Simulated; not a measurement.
**Geometry relaxation of MoN$_{2}$ (part 2 of 2)**

The same run, continued: MoN$_{2}$ (P1, 6 atoms in the cell); DFT PBE, scalar-relativistic, plane waves, PAW, no spin polarisation; cutoff 420 eV, 8×8×12 k-mesh, Gaussian smearing of 0.15 eV. The structure derives from a Materials Project entry. It belongs to a series of runs on one base structure; here: all N atoms moved 0.1 A in one direction; relaxed back.

Log, continued:
```
SCF iter   1: F=—  HF=-11447.410925 eV  |F-HF|=—  |Δ(HF+E_count)|=         —  Δρ=2.77e-6  dr2=7.05e-10  ethr=1.67e-8  ⟨swp⟩=3.7  Hψ=84815  notcnv=0
SCF iter   2: F=—  HF=-11447.411028 eV  |F-HF|=—  |Δ(HF+E_count)|=   1.03e-4  Δρ=1.09e-6  dr2=1.06e-10  ethr=1.00e-12  ⟨swp⟩=4.5  Hψ=60899  notcnv=0
iter 3 did not close the SCF: its close was put off for the readings that it lacked (scf_convergence_deferred on its scf_iter line)
SCF iter   3: F=-11447.411028 eV  HF=-11447.411028 eV  |F-HF|=1.09e-10  |Δ(HF+E_count)|=  1.55e-10  Δρ=6.99e-7  dr2=4.21e-11  ethr=1.00e-12  ⟨swp⟩=1.0  Hψ=11640  notcnv=0
iter 4 did not close the SCF: its close was put off for the readings that it lacked (scf_convergence_deferred on its scf_iter line)
SCF iter   4: F=-11447.411028 eV  HF=-11447.411028 eV  |F-HF|=3.64e-12  |Δ(HF+E_count)|=  1.20e-10  Δρ=3.79e-8  dr2=4.38e-13  ethr=1.00e-12  ⟨swp⟩=1.0  Hψ=11640  notcnv=0
iter 5 did not close the SCF: its close was put off for the readings that it lacked (scf_convergence_deferred on its scf_iter line)
SCF iter   5: F=-11447.411028 eV  HF=-11447.411028 eV  |F-HF|=0.00e0  |Δ(HF+E_count)|=  3.64e-12  Δρ=1.05e-8  dr2=3.72e-14  ethr=1.00e-12  ⟨swp⟩=1.0  Hψ=11640  notcnv=0
iter 6 did not close the SCF: its close was put off for the readings that it lacked (scf_convergence_deferred on its scf_iter line)
SCF iter   6: F=-11447.411028 eV  HF=-11447.411028 eV  |F-HF|=1.82e-12  |Δ(HF+E_count)|=  1.82e-12  Δρ=4.91e-9  dr2=1.41e-14  ethr=1.00e-12  ⟨swp⟩=1.0  Hψ=11640  notcnv=0
SCF iter   7: F=-11447.411028 eV  HF=-11447.411028 eV  |F-HF|=0.00e0  |Δ(HF+E_count)|=  1.82e-12  Δρ=2.34e-9  dr2=2.09e-15  ethr=1.00e-12  ⟨swp⟩=1.3  Hψ=24970  notcnv=0
SCF 8 converged in 7 iterations: F = -11447.411028 eV  dr2 = 2.09e-15
relax step   8: F+E_penalty+E_count = -11447.41102810 eV  Δ(F+E_penalty+E_count) = +1.317e-5 eV  max|allowed force component| = 1.031e-4 eV/Å  Δτ_max = 0.0000 Å  P = +0.002 GPa  Ω = 51.671 Å³  stress off target by 2.46e-3 GPa  SCF on the basis re-selected at this cell (its energy is not comparable with the rows above)  (7 SCF iters)
```

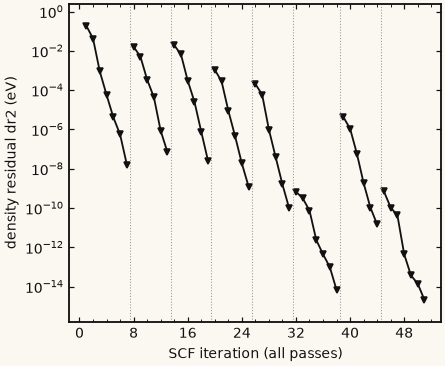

Fig. 1: Convergence of the self-consistent field: density residual dr2 against the SCF iteration. The dotted lines part the SCF passes of the relaxation: geometry steps, rejected trials and re-solves on a re-selected basis. The 8 passes take 6 to 7 iterations each, 51 in all.

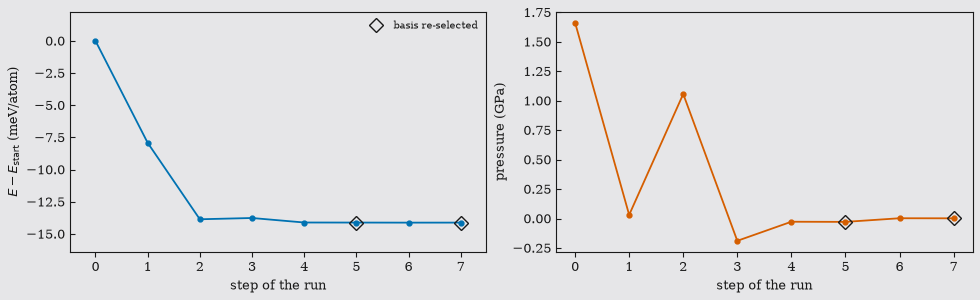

Fig. 2: Progress of the relaxation, step by step (the first geometry is step 0 here and step 1 in the log).

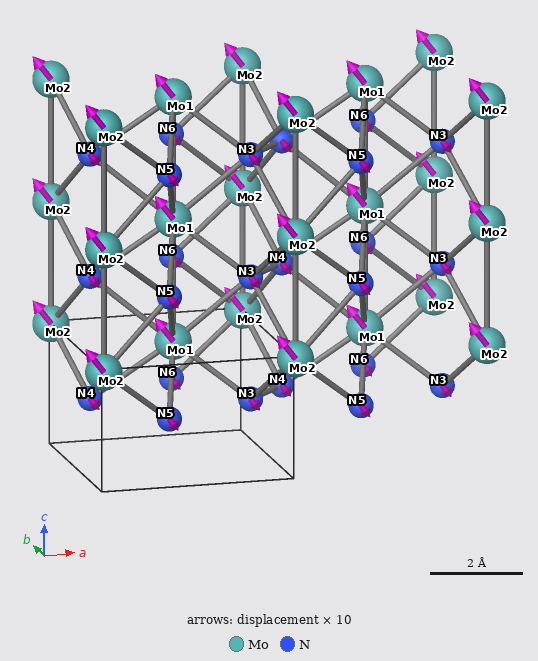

Fig. 3: The starting structure with the displacements as pink arrows, magnified 10 times (ball-and-stick view of the cell of the calculation, repeated 2 × 1 × 3, seen slightly off an axis). The largest moves, 0.067 Å, are those of Mo1 and Mo2. By element the largest moves are Mo 0.067 Å, N 0.033 Å. The cell stays as it was. Among the contacts that change: Mo1–N4 2.323 → 2.226 Å, Mo1–N3 2.129 → 2.226 Å, Mo2–N5 2.135 → 2.226 Å, Mo2–N3 2.298 → 2.226 Å. Among the angles that change: Mo1–N3–Mo2 90.1° → 87.0°, Mo1–N4–Mo2 84.0° → 87.0°, Mo1–N6–Mo2 132.8° → 135.4°. The space group (tolerance 0.01 Å) goes from P1 (No. 1) to P4/mbm (No. 127). After 5 geometry steps the energy has fallen by 14.1 meV per atom. Largest force component: 1 eV/Å at the start, 0.0001 eV/Å at the end. Pressure: 1.66 GPa at the start and 0.00 GPa at the end. The basis was re-selected once at an unchanged geometry, which shifts the energy a little without any move. The energy change given includes the shifts at the re-selections in mid-walk, which come without any move. A last SCF at the same geometry on a re-selected plane-wave basis shifts the energy by +0.0 meV per atom. (Atoms are counted from 1 in the order of the input.)

```
basis re-selected at this cell: Δ(F+E_penalty+E_count) = +1.317e-5 eV, ΔP = -0.001 GPa vs the last step (what re-selecting the basis moved, of the pressure what is left beyond the Pulay correction that the steps carried, after the strain that the cell walked since its last selection, with what the two solves' SCF thresholds leave and, on support functions, any second-order correction that the steps lacked; it is no measure of the basis error at this ecutwfc). This SCF's stress stands 2.46e-3 GPa from its target on what of the cell is left free (relax.cell.stress_tol is 1.00e-1 GPa) and its largest allowed force component is 1.03e-4 eV/Å (relax.f_tol is 1.00e-2 eV/Å): within both
SCF converged after 7 iterations
Free energy (F): -11447.411028 eV
Harris-Foulkes:  -11447.411028 eV  (|F-HF|=0.00e0)
Internal energy: -11447.393527 eV  (E = F + TS)
E sigma→0 (E₀):  -11447.402278 eV
Entropy (-TS):   -0.017501 eV (-2.917 meV/atom)
Fermi energy:    19.088205 eV
--- Per-component energies (eV) ---
  E_band       = -12.776582
  E_kinetic    = 1408.781759
  E_local      = -2010.249275  (includes V_loc(G=0)·N_el)
  E_nonlocal   = 466.566274
  E_hartree    = 624.275273
  E_xc         = -607.879420
  E_vxc        = -764.725634  (∫ρ·V_xc dr)
  E_paw        = -6909.726946  (= ΣΔE_a)
  E_vpaw       = -361.700637  (= ΣTr[D̂ρ^β])
  E_aug_tail   = 0.000384  (compensation charges beyond the density's cutoff)
  E_ewald      = -4419.161577
  E_smearing   = -0.017501  (= −TS)
  E_closure    = -0.000000  (closes the sum)
  Σ components = -11447.411028   (vs F -11447.411028, Δ=0.00e0)
--- Forces (eV/Å), atoms counted from 1 ---
  atom   1  Mo     0.00000353     0.00004322     0.00002512
  atom   2  Mo    -0.00001720    -0.00003381     0.00002671
  atom   3  N      0.00005134     0.00008086    -0.00001958
  atom   4  N     -0.00003775    -0.00010314    -0.00002728
  atom   5  N      0.00004471    -0.00008481     0.00000375
  atom   6  N     -0.00004471     0.00009773    -0.00000871
  max |Σ_I F_I| component: 9.44e-8 eV/Å
--- Stress (GPa, compression-positive) ---
        0.002329      -0.000069      -0.000456
       -0.000069       0.002219       0.000092
       -0.000456       0.000092       0.000233
  P = ⅓ Tr σ = 0.0016 GPa (0.016 kbar)
--- Band table (eV; the first three rows and the last of 388) ---
  k-point 0: bands = ["-42.9612", "-42.8994", "-17.1518", "-17.1518", "-16.8069", "-16.8069", "-16.7482", "-16.6793", "-2.3363", "-0.9890", "6.8677", "6.8677", "10.5385", "10.8416", "12.1901", "13.0383", "13.0383", "14.3217", "15.1408", "15.2027", "16.0699", "16.0699", "16.7736", "17.3056", "19.7126", "19.7126", "20.0901", "20.8097", "21.2803", "24.7181"]
  k-point 1: bands = ["-42.9538", "-42.8923", "-17.1409", "-17.1409", "-16.8205", "-16.7990", "-16.7990", "-16.7442", "-2.2563", "-0.9370", "6.7861", "6.7861", "10.6088", "10.9507", "12.4424", "12.8762", "12.8762", "13.5053", "14.6152", "15.9117", "16.1172", "16.1172", "16.8697", "17.6031", "19.8825", "19.8825", "20.1725", "20.8308", "21.3558", "24.5107"]
  k-point 2: bands = ["-42.9335", "-42.8729", "-17.1108", "-17.1108", "-17.0146", "-16.9189", "-16.7771", "-16.7771", "-2.0341", "-0.7900", "6.5657", "6.5657", "10.7895", "11.1693", "12.4334", "12.4704", "12.4704", "13.1499", "13.5465", "16.2510", "16.2510", "17.0132", "17.1566", "17.8092", "20.3367", "20.3367", "20.4163", "20.8885", "21.6288", "23.9327"]
  k-point 387: bands = ["-42.8204", "-42.8204", "-17.6716", "-17.6716", "-17.0352", "-17.0352", "-16.6541", "-16.6541", "-1.0345", "-1.0345", "7.1713", "7.1713", "11.1363", "11.1363", "11.4893", "11.4893", "13.3909", "13.3909", "13.7622", "13.7622", "13.9004", "13.9004", "17.7423", "17.7423", "21.5265", "21.5265", "22.4525", "22.4525", "23.2525", "23.2525"]
--- Relaxed structure (6 steps of the walk, 6 accepted, 2 SCFs on fresh bases) ---
  F+E_penalty+E_count = -11447.41102810 eV   max|allowed force component| = 1.031e-4 eV/Å   (the final SCF, on the basis selected at the relaxed cell)
  cell:  # Å, volume = 51.6714 Å³
    - [4.333459268855633, 5.944121664644363e-7, 4.2518415435254824e-6]
    - [5.944121664644363e-7, 4.333458431882467, -8.617014944225803e-7]
    - [2.7003093095524633e-6, -5.472594741889675e-7, 2.751571701950335]
  atoms:
    - { symbol: Mo, position: [0.4999997216471292, 0.49999910314699314, -1.6470227241898134e-6] }
    - { symbol: Mo, position: [1.6857231762701155e-7, 8.473432906664068e-7, -1.7996434131909038e-6] }
    - { symbol: N, position: [0.8879030910633656, 0.38790300341854517, 0.5000019979064614] }
    - { symbol: N, position: [0.11209674389961105, 0.6120976502455834, 0.5000021532312074] }
    - { symbol: N, position: [0.38790329524495476, 0.11209702913600425, 0.4999995220452834] }
    - { symbol: N, position: [0.6120969795726214, 0.8879023665095833, 0.49999977348318514] }
```

Trajectory as extended XYZ (Å, eV, eV/Å), 8 frames, from step=1 to step=8:
```
6
Lattice="4.3331 0.0000 0.0000 0.0000 4.3331 0.0000 0.0000 0.0000 2.7519" Properties=species:S:1:pos:R:3:forces:R:3 step=1 energy=-11447.32629 pressure_GPa=1.66
Mo    2.2059    2.1582   -0.0532   -0.9072   0.5503   0.3601
Mo    0.0394   -0.0083   -0.0532   -1.0452  -0.1419   0.3601
N     3.8277    1.6850    1.4025    0.4765   0.1188  -0.1916
N     0.4660    2.6564    1.4025    0.4091   0.1130  -0.1742
N     1.6611    0.4899    1.4025    0.5659  -0.3220  -0.1906
N     2.6326    3.8515    1.4025    0.5009  -0.3183  -0.1638
6
Lattice="4.3297 0.0013 -0.0069 0.0013 4.3354 0.0014 -0.0044 0.0009 2.7598" Properties=species:S:1:pos:R:3:forces:R:3 step=2 energy=-11447.37382 pressure_GPa=0.03
Mo    2.1752    2.1663   -0.0485   -0.0560  -0.0914   0.2583
Mo    0.0100   -0.0021   -0.0458   -0.0161   0.1089   0.2582
N     3.8321    1.7089    1.3999    0.1104  -0.3494  -0.1648
N     0.4745    2.6792    1.4005    0.0758  -0.3573  -0.0958
N     1.6769    0.4637    1.4040   -0.0255   0.3265  -0.1804
N     2.6502    3.8277    1.3959   -0.0884   0.3627  -0.0755
6
Lattice="4.3352 0.0004 -0.0032 0.0004 4.3332 0.0007 -0.0020 0.0004 2.7411" Properties=species:S:1:pos:R:3:forces:R:3 step=3 energy=-11447.40947 pressure_GPa=1.06
Mo    2.1681    2.1669   -0.0020   -0.0054   0.0024   0.0046
Mo    0.0003   -0.0002   -0.0008   -0.0075   0.0009   0.0046
N     3.8466    1.6805    1.3682    0.0924   0.0698   0.0012
N     0.4867    2.6536    1.3712   -0.0881  -0.0701  -0.0061
N     1.6789    0.4870    1.3694    0.0897  -0.0668   0.0038
N     2.6543    3.8470    1.3699   -0.0811   0.0638  -0.0082
6
Lattice="4.3266 -0.0002 0.0038 -0.0002 4.3433 -0.0008 0.0024 -0.0005 2.7530" Properties=species:S:1:pos:R:3:forces:R:3 step=4 energy=-11447.40888 pressure_GPa=-0.19
Mo    2.1630    2.1716    0.0014    0.0034  -0.0029   0.0007
Mo   -0.0002    0.0001   -0.0001    0.0047   0.0003   0.0007
N     3.8461    1.6844    1.3790   -0.1415  -0.0340   0.0115
N     0.4828    2.6583    1.3772    0.1386   0.0313  -0.0124
N     1.6828    0.4865    1.3769   -0.1357   0.0313   0.0179
N     2.6462    3.8560    1.3792    0.1304  -0.0259  -0.0184
6
Lattice="4.3342 0.0000 0.0001 0.0000 4.3343 -0.0000 0.0001 -0.0000 2.7509" Properties=species:S:1:pos:R:3:forces:R:3 step=5 energy=-11447.41098 pressure_GPa=-0.03
Mo    2.1671    2.1671   -0.0001    0.0007   0.0002   0.0009
Mo    0.0000    0.0001   -0.0002    0.0005  -0.0006   0.0009
N     3.8486    1.6813    1.3757   -0.0041  -0.0026  -0.0007
N     0.4858    2.6528    1.3755    0.0032   0.0041  -0.0003
N     1.6815    0.4858    1.3756   -0.0039   0.0015  -0.0006
N     2.6529    3.8485    1.3756    0.0036  -0.0026  -0.0002
6
Lattice="4.3342 0.0000 0.0001 0.0000 4.3343 -0.0000 0.0001 -0.0000 2.7509" Properties=species:S:1:pos:R:3:forces:R:3 step=6 energy=-11447.41101 pressure_GPa=-0.03
Mo    2.1671    2.1671   -0.0001    0.0007   0.0002   0.0009
Mo    0.0000    0.0001   -0.0002    0.0005  -0.0006   0.0009
N     3.8486    1.6813    1.3757   -0.0041  -0.0026  -0.0007
N     0.4858    2.6528    1.3755    0.0032   0.0042  -0.0003
N     1.6815    0.4858    1.3756   -0.0039   0.0015  -0.0006
N     2.6529    3.8485    1.3756    0.0036  -0.0027  -0.0002
6
Lattice="4.3335 0.0000 0.0000 0.0000 4.3335 -0.0000 0.0000 -0.0000 2.7516" Properties=species:S:1:pos:R:3:forces:R:3 step=7 energy=-11447.41104 pressure_GPa=0.00
Mo    2.1667    2.1667    0.0000    0.0000   0.0000   0.0000
Mo    0.0000    0.0000    0.0000    0.0000   0.0000   0.0000
N     3.8477    1.6810    1.3758    0.0000   0.0001   0.0000
N     0.4858    2.6525    1.3758    0.0000  -0.0001   0.0000
N     1.6810    0.4858    1.3758    0.0000  -0.0001   0.0000
N     2.6525    3.8477    1.3758    0.0000   0.0001   0.0000
6
Lattice="4.3335 0.0000 0.0000 0.0000 4.3335 -0.0000 0.0000 -0.0000 2.7516" Properties=species:S:1:pos:R:3:forces:R:3 step=8 energy=-11447.41103 pressure_GPa=0.00
Mo    2.1667    2.1667    0.0000    0.0000   0.0000   0.0000
Mo    0.0000    0.0000    0.0000    0.0000   0.0000   0.0000
N     3.8477    1.6810    1.3758    0.0001   0.0001   0.0000
N     0.4858    2.6525    1.3758    0.0000  -0.0001   0.0000
N     1.6810    0.4858    1.3758    0.0000  -0.0001   0.0000
N     2.6525    3.8477    1.3758    0.0000   0.0001   0.0000
```

The run was set up as follows.

The input:
```yaml
crystal:
  lattice:
    - [4.3330619496, 0.0, 0.0]
    - [0.0, 4.3330619496, 0.0]
    - [0.0, 0.0, 2.751891716]
  atoms:
    - { symbol: Mo, position: [0.509083382, 0.4980802055, -0.0193181002] }
    - { symbol: Mo, position: [0.009083382, -0.0019197945, -0.0193181002] }
    - { symbol: "N", position: [0.8833622818, 0.38886387, 0.5096590501] }
    - { symbol: "N", position: [0.1075543362, 0.6130559244, 0.5096590501] }
    - { symbol: "N", position: [0.3833622818, 0.1130559244, 0.5096590501] }
    - { symbol: "N", position: [0.6075543362, 0.88886387, 0.5096590501] }
basis:
  ecutwfc: 420
kpoints:
  mp_grid: { grid: [8, 8, 12] }
hamiltonian:
  xc: pbe
scf:
  occupations: { method: gaussian, width: 0.15 }
output:
  forces: true
  stress: true
  eigenvalues: true
relax:
  adjacent_minimum: "off"
  f_tol: 0.01
  max_steps: 80
  cell: { stress_tol: 0.1 }
```

Launch command:
```bash
dft run input.yaml --threads 2 --pin off --max-ram 5120MiB --backend cpu --events-out ev --progress --plain --runs-dir out
```

Summary:

```json
{"quantity": "outcome", "value": "converged"}
{"quantity": "space group (tolerance 0.01 Å)", "value": "P1 (1) → P4/mbm (127)"}
{"quantity": "electrons treated", "value": "48"}
{"quantity": "free energy", "value": "−11447.4110 eV"}
{"quantity": "Fermi energy", "value": "19.088 eV"}
{"quantity": "gap on the k-point mesh", "value": "none (metallic)"}
{"quantity": "pressure", "value": "0.00 GPa"}
{"quantity": "final volume", "value": "51.67 Å³"}
{"quantity": "largest force (length of the vector) at the end", "value": "under 0.001 eV/Å"}
{"quantity": "final cell", "value": "a = 4.333 Å, b = 4.333 Å, c = 2.752 Å, α = 90.00°, β = 90.00°, γ = 90.00°"}
{"quantity": "hardware", "value": "2 threads of Arm Neoverse V2, 24 GiB of memory available, shared host"}
{"quantity": "wall time", "value": "4.1 min (CPU time 8.2 min)"}
{"quantity": "peak memory", "value": "0.79 GiB"}
```
